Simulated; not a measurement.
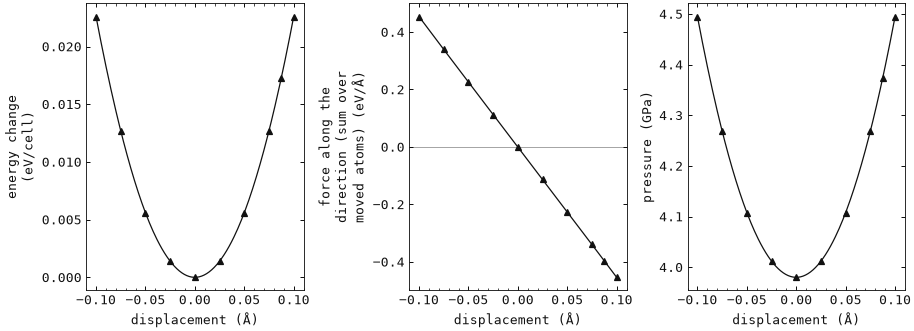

The figure shows the energy change, force along the direction (sum over moved atoms) and pressure against displacement for NbRh, space group P4/mmm (No. 123).

Structure:
```yaml
crystal:
  lattice:
    - [2.84200, 0.00000, 0.00000]
    - [0.00000, 2.84200, 0.00000]
    - [0.00000, 0.00000, 3.80900]
  atoms:
    - { symbol: Nb, position: [0.00000, 0.00000, 0.00000] }
    - { symbol: Rh, position: [0.50000, 0.50000, 0.50000] }
```

Method: all atoms of one element of a crystal moved along a line, all else fixed, by plane-wave density functional theory with PAW datasets, free energies less that of the undisturbed cell, pressure positive in compression; scalar-relativistic. Level: r2SCAN, no spin polarisation.

```csv
setting,value
wave cutoff,500 eV
k mesh,16×16×12
occupations,Gaussian
smearing width,0.15 eV
k shift,"(0, 0, 0) (mesh steps)"
start,as given
moved element,Rh
direction,"(1, 0, 0) (Cartesian unit vector)"
```

The points at displacement −0.075, −0.025, 0.05 and 0.1 follow from computed ones by symmetry.

**Does the undistorted structure sit at the bottom of the curve?**

Yes: the energy rises on both sides of the starting structure, which is therefore a minimum along this path.

**What does the force along the direction (sum over moved atoms) do across the range?**

It falls from 0.4540 eV/Å at displacement −0.1000 Å to −0.4540 eV/Å at 0.1000 Å, and changes sign near 0.000 Å.

Note: reference crystal is not relaxed.

Time and hardware: 6 of the runs behind this (r2SCAN single point; inputs of 2 atoms) took 33 s to 1.7 min of wall time each (median 94 s), on one thread of Arm Neoverse V1. Launch command: `dft run input.yaml --threads 1 --pin off --max-ram 2560MiB --backend cpu --events-out ev --progress --plain --runs-dir out`. The hosts were shared with other jobs. The program was a development build.
